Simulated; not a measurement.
# Run report: SnS, single-point calculation

SnS (4 atoms in the cell), computed with DFT, PBE, plane waves, PAW, no spin polarisation.

The structure derives from an entry of the Crystallography Open Database. Some settings of this run were made unusual or wrong on purpose. Figures and captions count atoms from 1; the log counts them from 0 in places.

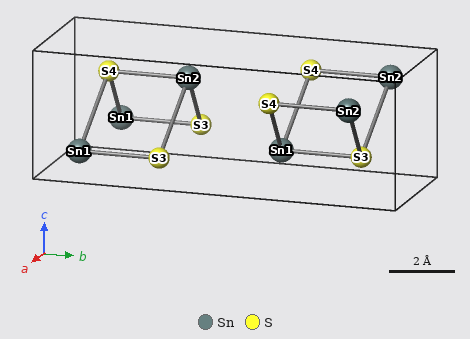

*The structure (ball-and-stick view of the cell 2 times as large as that of the calculation, set on its symmetry axes, seen slightly off an axis; atoms are numbered from 1 in the order of the input). An atom can appear more than once, as a periodic image.*

Near neighbours in the periodic cell (some may lie outside the picture): Sn has 5 S at 2.60 to 2.93 Å; S has 5 Sn at 2.60 to 2.93 Å.

**Input**
```yaml
crystal:
  lattice:
    - [2.059151511, -5.9101728655, 0.0]
    - [2.059151511, 5.9101728655, 0.0]
    - [0.0, 0.0, 4.1188351809]
  atoms:
    - { symbol: Sn, position: [0.8716774772, 0.1283225228, 0.25] }
    - { symbol: Sn, position: [0.1283225228, 0.8716774772, 0.75] }
    - { symbol: S, position: [0.651721773, 0.348278227, 0.25] }
    - { symbol: S, position: [0.348278227, 0.651721773, 0.75] }
basis:
  ecutwfc: 420
  ecutrho_ratio: 4
kpoints:
  mp_grid: { grid: [10, 10, 8] }
hamiltonian:
  xc: pbe
scf:
  occupations: { method: gaussian, width: 0.05 }
  convergence: { dr2_threshold: 1.0e-14 }
  max_iter: 60
output:
  forces: true
  stress: true
```

Hardware: 2 threads of Arm Neoverse V1, 24 GiB of memory available, shared host.

Run as:
```bash
dft run input.yaml --threads 2 --pin off --max-ram 2662MiB --backend cpu --events-out ev --progress --plain --runs-dir out
```

**Output**
```
Engine: dft, aarch64-unknown-linux-gnu
Pseudopotentials: kind: paw
Pseudopotential: Sn, paw, valence charge 14, recommended cutoff 420 eV (normal), Sn.paw
Pseudopotential: S, paw, valence charge 6, recommended cutoff 420 eV (normal), S.paw
Functional definition: PBE
  parameter kappa = 0.804
  parameter beta = 0.06672455060314922
  exchange = pbe_x(kappa = kappa, mu = beta*pi^2/3)
  correlation = pbe_c(beta = beta)
Crystal: 4 atoms, lattice volume = 100.252 Å³
Basis set: ecut = 420 eV, 1961 PW (Γ), exchange–correlation on 90×90×60 points (8 copies of the dense FFT grid, shifted against one another)
Bands: 24, of which v1, the nominal top of the filled ones, is band 20 counted from 1 (19 counted from 0)
Symmetry: 8 space group operations
Space group: Cmcm (ITA 63), of the structure as read, at distance tolerance 4.6e-5 Å
k-points: 155 of 800
Non-local potential: Sn, projectors of the file, l = 0: 2, l = 1: 2, l = 2: 2, l = 3: 2
Non-local potential: S, projectors of the file, l = 0: 2, l = 1: 2, l = 2: 2
PAW form: soft (Blöchl's): semilocal exchange-correlation on the pseudo side does not see the compensation charge
PAW one-centre angular grid: Sn, 590 points (default); XC on 64 Gauss nodes
PAW one-centre angular grid: S, 110 points (default); XC on 64 Gauss nodes
Initial density: superposition of atomic densities (neutral atoms: chi_scale 0, normalization atom), corrected by the library's trained network
Initial wavefunctions: pseudopotential atomic-orbital guess
Functional: x = pbe(κ = 0.804, μ = 0.2195149727645171), c = pbe(β = 0.06672455060314922)
SCF iter   1: F=—  HF=-13854.307213 eV  |F-HF|=—  |Δ(HF+E_count)|=         —  Δρ=1.27e-3  dr2=1.57e-3  ethr=1.77e-3  ⟨swp⟩=6.6  Hψ=18221  notcnv=0
preconditioner: auto → Resta (q_TF=auto, 2.341 Å⁻¹)  ε∞=3.1  [insulator: Δε(μ)=0.386 eV  Ē_g=16.140 eV  σ=0.050 eV  W_gap=1.00  n_scr=26 (ndim 8)  ℏωp=23.5 eV  f_vac=0.000  D(μ)=0.00/eV (n_scr^D=0)  ε∞_Penn≈3.1]
SCF iter   2: F=—  HF=-13854.306104 eV  |F-HF|=—  |Δ(HF+E_count)|=   1.11e-3  Δρ=6.74e-4  dr2=3.10e-4  ethr=3.92e-6  ⟨swp⟩=2.0  Hψ=8144  notcnv=0
SCF iter   3: F=—  HF=-13854.306285 eV  |F-HF|=—  |Δ(HF+E_count)|=   1.80e-4  Δρ=2.96e-4  dr2=5.66e-5  ethr=7.74e-7  ⟨swp⟩=2.0  Hψ=6767  notcnv=0
SCF iter   4: F=—  HF=-13854.306269 eV  |F-HF|=—  |Δ(HF+E_count)|=   1.53e-5  Δρ=6.61e-5  dr2=4.50e-6  ethr=1.42e-7  ⟨swp⟩=2.0  Hψ=5188  notcnv=0
SCF iter   5: F=—  HF=-13854.306274 eV  |F-HF|=—  |Δ(HF+E_count)|=   5.09e-6  Δρ=1.71e-5  dr2=3.72e-7  ethr=1.13e-8  ⟨swp⟩=3.0  Hψ=6787  notcnv=0
SCF iter   6: F=—  HF=-13854.306274 eV  |F-HF|=—  |Δ(HF+E_count)|=   2.00e-7  Δρ=4.27e-6  dr2=1.91e-8  ethr=9.29e-10  ⟨swp⟩=2.0  Hψ=6798  notcnv=0
SCF iter   7: F=—  HF=-13854.306274 eV  |F-HF|=—  |Δ(HF+E_count)|=   6.05e-9  Δρ=1.19e-6  dr2=1.37e-9  ethr=4.78e-11  ⟨swp⟩=2.0  Hψ=6820  notcnv=0
SCF iter   8: F=—  HF=-13854.306274 eV  |F-HF|=—  |Δ(HF+E_count)|=  3.95e-10  Δρ=1.37e-7  dr2=2.91e-11  ethr=3.42e-12  ⟨swp⟩=2.0  Hψ=6820  notcnv=0
SCF iter   9: F=—  HF=-13854.306274 eV  |F-HF|=—  |Δ(HF+E_count)|=  3.46e-11  Δρ=2.95e-8  dr2=8.67e-13  ethr=7.27e-14 (applied; sched 1.00e-12)  ⟨swp⟩=2.0  Hψ=5193  notcnv=0
SCF iter  10: F=—  HF=-13854.306274 eV  |F-HF|=—  |Δ(HF+E_count)|=    0.00e0  Δρ=1.13e-8  dr2=2.70e-13  ethr=2.17e-15 (applied; sched 1.00e-12)  ⟨swp⟩=2.0  Hψ=6820  notcnv=0
SCF iter  11: F=-13854.306274 eV  HF=-13854.306274 eV  |F-HF|=5.46e-12  |Δ(HF+E_count)|=  1.82e-12  Δρ=2.53e-9  dr2=6.37e-15  ethr=1.00e-12  ⟨swp⟩=3.4  Hψ=14922  notcnv=0
SCF 1 converged in 11 iterations: F = -13854.306274 eV  dr2 = 6.37e-15
  greatest PAW one-centre occupation: 0.992 electrons in one spin orbital (limit 2), on the Sn atom at site 1 (counted from 0), in its partial waves of l = 2
```

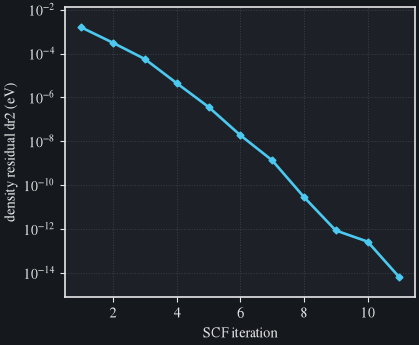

*Convergence of the self-consistent field: density residual dr2 against the SCF iteration.*

The residual falls at every step.

```
SCF converged after 11 iterations
Free energy (F): -13854.306274 eV
Harris-Foulkes:  -13854.306274 eV  (|F-HF|=5.46e-12)
Internal energy: -13854.306274 eV  (E = F + TS)
E sigma→0 (E₀):  -13854.306274 eV
Fermi energy:    8.110574 eV
--- Per-component energies (eV) ---
  E_band       = -218.973364
  E_kinetic    = 582.214896
  E_local      = -2219.075817  (includes V_loc(G=0)·N_el)
  E_nonlocal   = -8.491332
  E_hartree    = 1251.926415
  E_xc         = -960.083961
  E_vxc        = -367.106953  (∫ρ·V_xc dr)
  E_paw        = -9467.077534  (= ΣΔE_a)
  E_vpaw       = -710.366989  (= ΣTr[D̂ρ^β])
  E_aug_tail   = 0.000002  (compensation charges beyond the density's cutoff)
  E_ewald      = -3033.718943
  E_smearing   = -0.000000  (= −TS)
  E_closure    = 0.000000  (closes the sum)
  Σ components = -13854.306274   (vs F -13854.306274, Δ=0.00e0)
--- Forces (eV/Å), atoms counted from 1 ---
  atom   1  Sn     0.00000000     0.00127858     0.00000000
  atom   2  Sn    -0.00000000    -0.00127858     0.00000000
  atom   3  S     -0.00000000    -0.00087310     0.00000000
  atom   4  S      0.00000000     0.00087310     0.00000000
  max |Σ_I F_I| component: 0.00e0 eV/Å
--- Stress (GPa, compression-positive) ---
       -0.010752      -0.000000       0.000000
       -0.000000       0.018406      -0.000000
        0.000000      -0.000000      -0.004149
  P = ⅓ Tr σ = 0.0012 GPa (0.012 kbar)
```

**What the run reported**

- outcome: converged
- space group (tolerance 0.01 Å): Cmcm (63)
- electrons treated: 40
- free energy: −13854.3063 eV
- Fermi energy: 8.111 eV
- pressure: 0.00 GPa
- largest force (length of the vector): 0.001 eV/Å
- wall time: 15 s (CPU time 30 s)
- peak memory: 0.56 GiB

**Notes**

This input holds a deliberate fault: an extremely tight threshold (`scf.convergence.dr2_threshold`). The threshold was met all the same, at the cost of more iterations.
